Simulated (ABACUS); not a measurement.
# Energy of AlN along an even scaling of the cell

System: AlN (F-43m, 2 atoms in the cell).
Method: Kohn-Sham DFT of a periodic cell, PBEsol, PseudoDojo NC SR 0.4.1 PBEsol standard, no spin polarisation (ABACUS 3.10.1).

The 7 runs differ only in the geometry, by an even scaling of the cell at fixed fractional positions. The structure derives from a Materials Project entry.

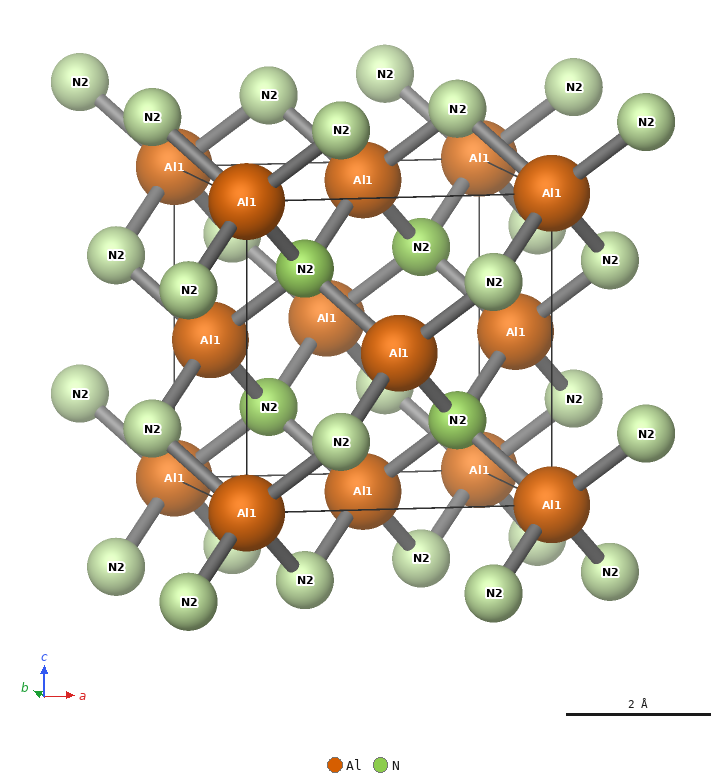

Figure 1. The structure of run 4 (ball-and-stick view of the cell 4 times as large as that of the calculation, set on its symmetry axes, seen slightly off an axis; neighbours outside the cell are drawn fainter; atoms are numbered from 1 in the order of the input). An atom can appear more than once, as a periodic image.

## Input file of run 4
```
INPUT_PARAMETERS
suffix              AlN
calculation         scf
basis_type          pw
pseudo_dir          ./
symmetry            1
dft_functional      pbesol
ecutwfc             84
pseudo_rcut         7
nspin               1
nbands              8
ks_solver           dav
smearing_method     fd
smearing_sigma      0.00367493
scf_thr             1e-08
scf_nmax            100
mixing_type         broyden
mixing_beta         0.7
cal_force           1
cal_stress          1
kpar                4
```

## File STRU of run 4
```
ATOMIC_SPECIES
Al 26.9815 Al.upf
N 14.0070 N.upf

LATTICE_CONSTANT
1.8897261246

LATTICE_VECTORS
0.0000000000 2.1839935596 2.1839935596
2.1839935596 0.0000000000 2.1839935596
2.1839935596 2.1839935596 0.0000000000

ATOMIC_POSITIONS
Direct

Al
0.0
1
0.0000000000 0.0000000000 0.0000000000 1 1 1

N
0.0
1
0.2500000000 0.2500000000 0.2500000000 1 1 1
```

## File KPT of run 4
```
K_POINTS
0
Gamma
10 10 10 0 0 0
```

Command:
```bash
OMP_NUM_THREADS=1 mpirun -np 4 abacus > log
```

Lattice vectors (Å) and fractional positions of run 4:
```
   0.000000    2.183994    2.183994
   2.183994    0.000000    2.183994
   2.183994    2.183994    0.000000
Al  0.000000  0.000000  0.000000
N   0.250000  0.250000  0.250000
```

Run 6 differs from it as follows:
```diff
-0.0000000000 2.1839935596 2.1839935596
-2.1839935596 0.0000000000 2.1839935596
-2.1839935596 2.1839935596 0.0000000000
+0.0000000000 2.2127336128 2.2127336128
+2.2127336128 0.0000000000 2.2127336128
+2.2127336128 2.2127336128 0.0000000000
```

## Results, with one run withheld

```csv
run,volume per atom (Å³),"free energy per atom, from the lowest run given (meV)",pressure (GPa),gap on the mesh (eV)
1,9.792,31.40,15.56,3.22
2,10.001,14.63,10.31,3.21
3,10.209,4.36,5.54,3.20
4,10.417,0.00,1.22,3.19
5,10.626,0.99,−2.70,3.18
6,10.834,?,?,?
7,11.042,17.08,−9.48,3.16
```

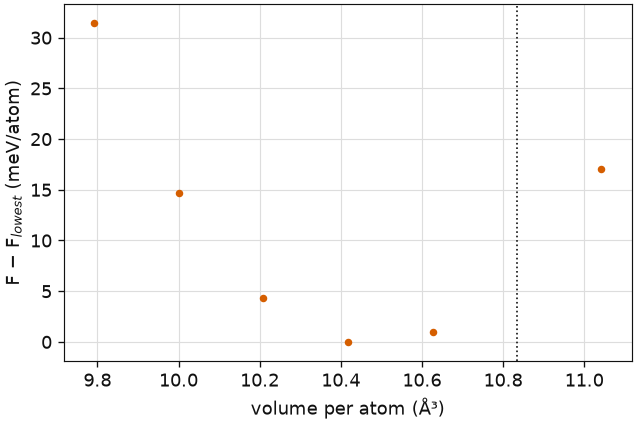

Figure 2. Free energy per atom of the runs given; the dotted line marks run 6.

Estimate the energy of run 6 from the others.

A cubic polynomial in V^(−2/3) (the Birch–Murnaghan form), fitted to the 6 runs given, misses them by at most 0.02 meV per atom. With x = V^(−2/3) − 0.21077 Å⁻², it reads F = 1.0708 + 1335.5 x + 3.3816e+05 x² − 1.9273e+05 x³ (meV per atom). At run 6 it gives 6.82 meV per atom, and the run itself gives 6.83. The slope of the fit gives a pressure −dF/dV of −6.25 GPa there, and the run prints −6.26 GPa. The fit has its minimum at 10.481 Å³ per atom, where V d²F/dV² gives 201 GPa: the bulk modulus at this level, since symmetry fixes the shape and the positions. The gap on the mesh goes, without turning, from 3.22 eV in run 1 to 3.16 eV in run 7; run 6 has 3.17 eV. These are gaps of this functional on this mesh, which can miss the band edges; they aren't the measured gap.

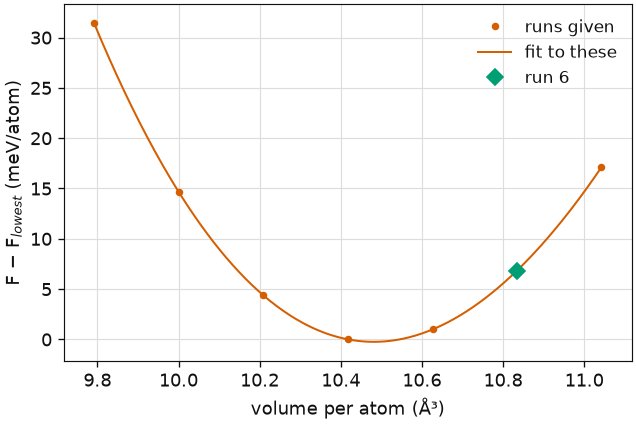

Figure 3. The fit and the withheld run.

## Some lines of the output (run 6)
```
[...]
                             Volume (A^3) = 21.6679
 E_Fermi        0.3742063842         5.0913390531
 E_Fermi        0.6482659424         8.8201106353
 E_Fermi        0.6213531923         8.4539438858
 E_Fermi        0.6259012156         8.5158229167
 E_Fermi        0.6261750649         8.5195488281
 E_Fermi        0.6267286225         8.5270803659
 E_Fermi        0.6265709439         8.5249350378
 E_KS(sigma->0) -25.5256556840       -347.2943624883
 E_Fermi        0.6265389714         8.5245000304
 final etot is -347.29436249 eV
 EFERMI = 8.5245000304 eV
 TOTAL-PRESSURE: -62.551074 KBAR
 !FINAL_ETOT_IS -347.2943624882891527 eV
```

Cost: 7 timed runs behind this (PBEsol equation of state; inputs of 2 atoms) took 1.7 s of wall time each, on 4 MPI ranks of AMD EPYC 9R45 (Zen 5). The hosts were shared with other jobs, which can slow a run.
